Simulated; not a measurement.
```
CELL_PARAMETERS angstrom
4.12880 0.00000 0.00000
-2.06440 3.57565 0.00000
0.00000 0.00000 22.09041
ATOMIC_POSITIONS crystal
K 0.33333 0.66667 0.16667
K 0.00000 0.00000 0.50000
K 0.66667 0.33333 0.83333
Bi 0.00000 0.00000 0.00000
Bi 0.66667 0.33333 0.33333
Bi 0.33333 0.66667 0.66667
S 0.66667 0.33333 0.07106
S 0.33333 0.66667 0.40439
S 0.00000 0.00000 0.73773
S 0.00000 0.00000 0.26227
S 0.66667 0.33333 0.59561
S 0.33333 0.66667 0.92894
```

Space group R-3m. Spin-orbit coupling, left out here, splits and shifts the levels of such heavy elements, by tenths of an eV up to several eV.

Theory: DFT PBE, scalar-relativistic, plane waves, PAW.

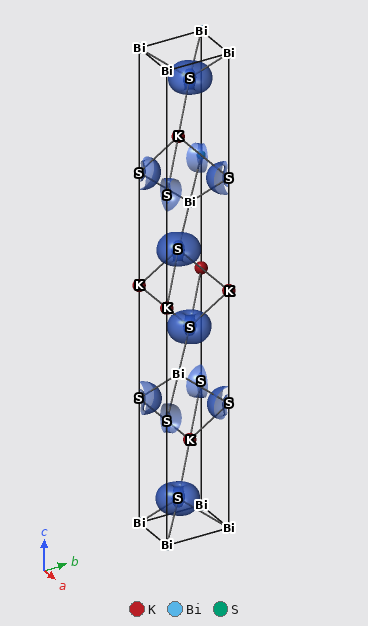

KBiS₂. Density of the Kohn–Sham states from −0.6 to 0.0 eV about the valence-band maximum (the top of the valence band), scaled to one electron a cell: blue surface at 0.04 1/Å³, in the conventional cell seen slightly off an axis.

In a PAW calculation such maps are meaningful between the atoms, not at the nuclei.

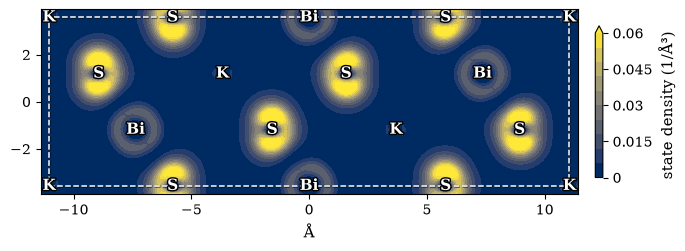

Second picture: a map on the (110) plane of the conventional cell.

Question: Describe these states.

Answer: Projected on a minimal set of atomic orbitals (Löwdin), they are S 3p (90 %) and Bi 6s (10 %).
In space (atomic cells sized by Bader volumes) the density divides as S about 85 %, Bi about 10 % and K little.

Of two timed runs behind this (inputs of 4 atoms), the shorter needed 11 s of wall time and the longer 33 s, on one thread of Arm Neoverse V1. Launch command: `dft run input.yaml --threads 1 --pin off --max-ram 2560MiB --backend cpu --events-out ev --progress --plain --runs-dir out`. The hosts were shared, and the program was a development build.
